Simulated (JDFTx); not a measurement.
**A series of single points on W**

System: W (Im-3m, 1 atom in the cell).
Method: Kohn-Sham DFT of a periodic cell, PBEsol, PseudoDojo-SR-PBEsol-0.4.1-standard, no spin polarisation (JDFTx 1.7.0 (patched build)).

The 7 runs differ only in the geometry, by an even scaling of the cell at fixed fractional positions. The structure derives from an entry of the Crystallography Open Database.

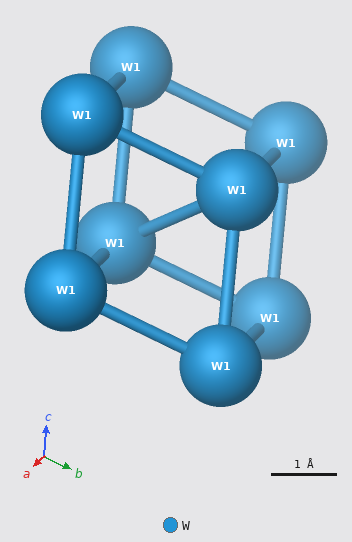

Figure 1. The structure of run 4 (ball-and-stick view of the cell of the calculation, seen slightly off an axis; atoms are numbered from 1 in the order of the input). An atom can appear more than once, as a periodic image.

## Input of run 4
```
lattice \
   -2.9901986847     2.9901986847     2.9901986847 \
    2.9901986847    -2.9901986847     2.9901986847 \
    2.9901986847     2.9901986847    -2.9901986847
coords-type Lattice
ion W      0.0000000000     0.0000000000     0.0000000000 1

ion-species pseudo/W.upf
elec-cutoff 37
elec-ex-corr gga-PBEsol
kpoint-folding 12 12 12
elec-smearing Fermi 0.0018374661
elec-n-bands 13
electronic-SCF nIterations 100 energyDiffThreshold 1e-09
electronic-minimize nIterations 30 energyDiffThreshold 1e-7
forces-output-coords Cartesian

dump-name run.$VAR
dump End Ecomponents EigStats BandEigs Kpoints Forces Stress
```

Command:
```bash
jdftx -c 1 -i W.in -o W.out
```

Run 3 differs from it as follows:
```diff
-   -2.9901986847     2.9901986847     2.9901986847 \
-    2.9901986847    -2.9901986847     2.9901986847 \
-    2.9901986847     2.9901986847    -2.9901986847
+   -2.9701296324     2.9701296324     2.9701296324 \
+    2.9701296324    -2.9701296324     2.9701296324 \
+    2.9701296324     2.9701296324    -2.9701296324
```

## Results, with one run withheld

```csv
run,volume per atom (Å³),"free energy per atom, from the lowest run given (meV)",pressure (GPa)
1,14.897,44.09,18.53
2,15.214,15.11,10.72
3,15.531,?,?
4,15.848,0.00,−2.81
5,16.165,11.28,−8.65
6,16.482,33.58,−13.95
7,16.798,65.86,−18.75
```

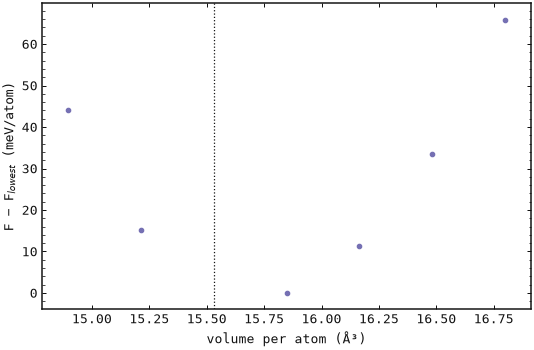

Figure 2. Free energy per atom of the runs given; the dotted line marks run 3.

What should run 3 give?

A cubic polynomial in V^(−2/3) (the Birch–Murnaghan form), fitted to the 6 runs given, misses them by at most 0.02 meV per atom. With x = V^(−2/3) − 0.15830 Å⁻², it reads F = 0.54595 − 3091.6 x + 1.38e+06 x² − 1.1368e+06 x³ (meV per atom). At run 3 it gives 0.87 meV per atom, and the run itself gives 0.86. The slope of the fit gives a pressure −dF/dV of 3.71 GPa there, and the run prints 3.62 GPa. The two needn't agree exactly: the fit is approximate, and the printed stress carries an error of its own. The fit has its minimum at 15.710 Å³ per atom, where V d²F/dV² gives 317 GPa: the bulk modulus at this level, since symmetry fixes the shape and the positions.

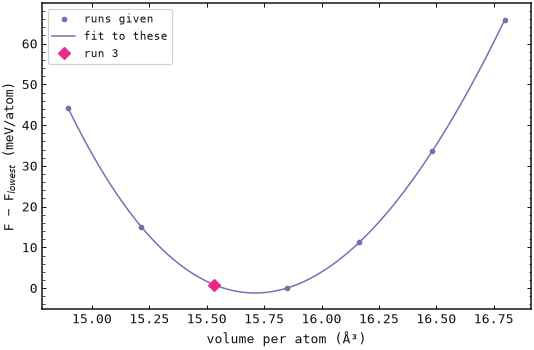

Figure 3. The fit and the withheld run.

## Some lines of the output (run 3)
```
[...]
unit cell volume = 104.806
     Etot =      -69.0895445405435851
        F =      -69.0897349963684491
	HOMO-LUMO gap: +0.001442
	Optical gap  : +0.021212 at state 59 ( [ +0.250000 +0.333333 -0.333333 ] spin 0 )
```

Notes: Spin–orbit coupling is left out, which matters for W.

Cost: 7 timed runs behind this (PBEsol equation of state) needed 18 to 20 s of wall time each (median 19 s), on one thread of AMD EPYC 9R45 (Zen 5). The hosts were shared with other jobs.
